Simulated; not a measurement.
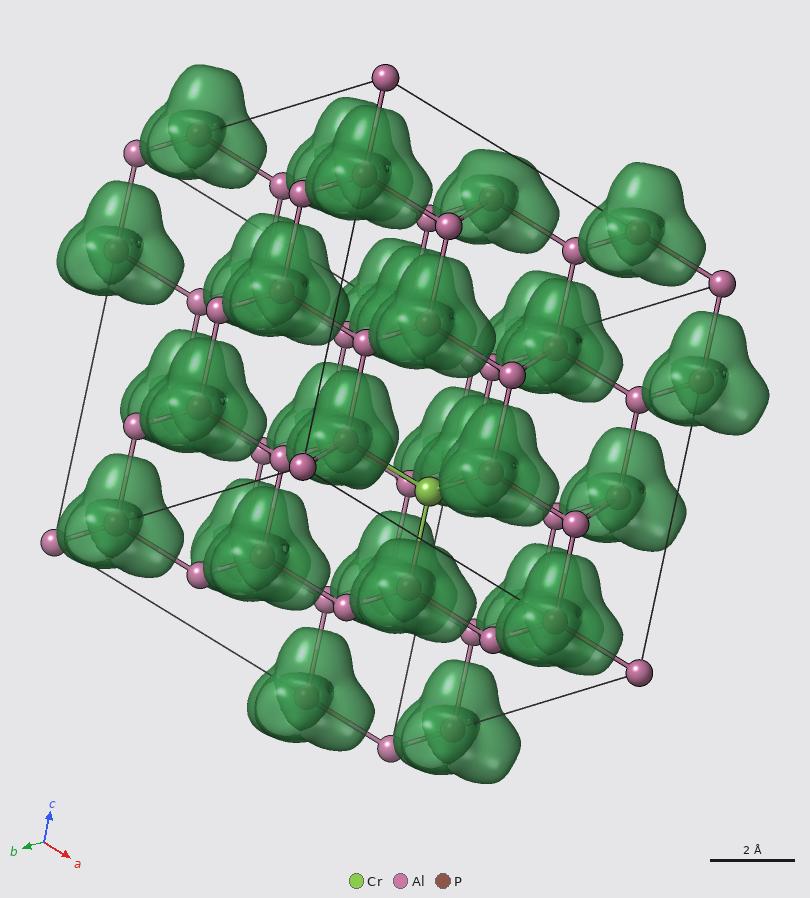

The picture shows: Al15CrP16 (cell with a defect). Isosurface of the electron localisation function at 0.7 (green), seen at an oblique angle. Only the valence region is drawn (cores and ρ < 0.01 e/Å³ removed). Sticks mark near contacts.

Spin-polarised.

Level of theory: DFT PBE, scalar-relativistic, plane waves, PAW.

Q: Identify the bonds, lone pairs and shells in this picture.

A: At this value the surface marks out 16 regions on P in which the atom's valence shell and bonds are merged, counted in one cell of 32 atoms. Any copies at cell faces, edges or corners count once. Profiles from the grid: Cr–P (2.36 Å): the ELF peaks at about 0.90 in the valence shell of P, 0.7 Å from its nucleus, and is about 0.65 at the midpoint. Al–P (2.38 Å): the ELF peaks at about 0.95 between the atoms.

Q: Does the calculation give a band gap?

A: It has no gap at the Fermi level at this level of theory.

Q: How are the moments arranged in this solution?

A: A single local moment; site moments Cr: +2.6 μB in one cell of 32 atoms.

The PBE relaxation behind this (32 atoms in its input) took 56 s (wall time) on 4 threads of Arm Neoverse V1, with a peak memory of 1.6 GiB. Command: `dft run input.yaml --threads 4 --pin off --max-ram 6144MiB --backend cpu --events-out ev --progress --plain --runs-dir out`. The host was shared, so the time is rough. The program was a development build.
